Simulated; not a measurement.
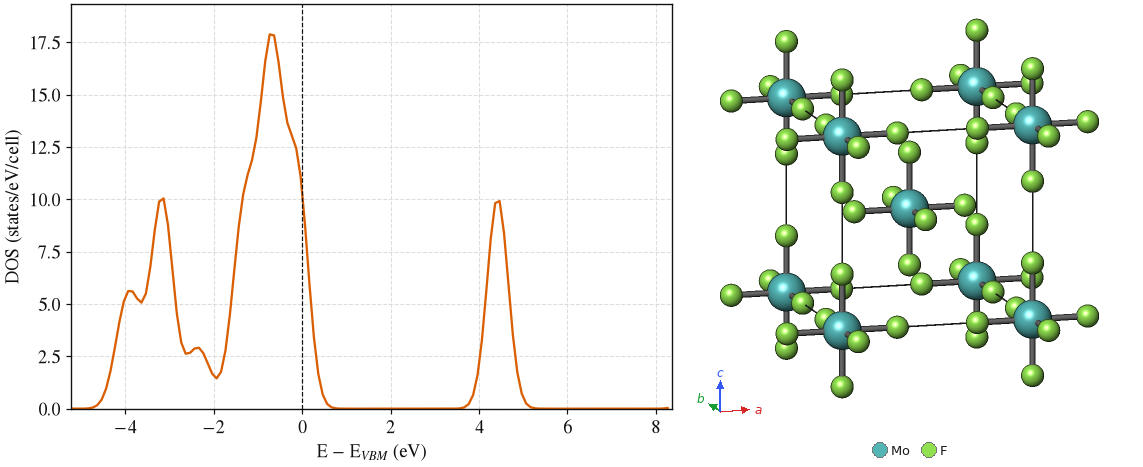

Density of states of MoF₆, space group Im-3m (No. 229), 7 atoms in the primitive cell, relaxed with r2SCAN+rVV10 (cubic a = 6.314 Å), beside the structure. PBE, built-in PAW set, no spin polarisation, no spin-orbit coupling, 6×6×6 k mesh, 420 eV cutoff, Fermi-Dirac smearing of 0.02 eV. Energies are counted from the top of the valence band. The DOS curve is built from the levels of the k mesh with Gaussians 0.55 eV wide, which also blur the band edges; ripples of that width can come from the mesh.

There is a gap; over the k points computed it is 4.34 eV (indirect; the smallest direct gap on the k mesh is 4.44 eV). Within the window shown, the tallest peak of the filled states lies 0.7 eV under the valence-band top, at about 18 states per eV and cell.

LDA, GGA and most meta-GGA functionals understate gaps. The cell is at 3 GPa in this functional. The cell comes from a database of computed structures, and whether it is the stable form of this composition wasn't checked.

Time and hardware: the PBE band structure behind this (7 atoms in its input) took 2.3 s of wall time on 4 threads of Arm Neoverse V1. Launch command: `dft run input.yaml --threads 4 --pin off --max-ram 5529MiB --backend cpu --events-out ev --progress --plain --runs-dir out`. The host was shared with other jobs. The program was a development build.
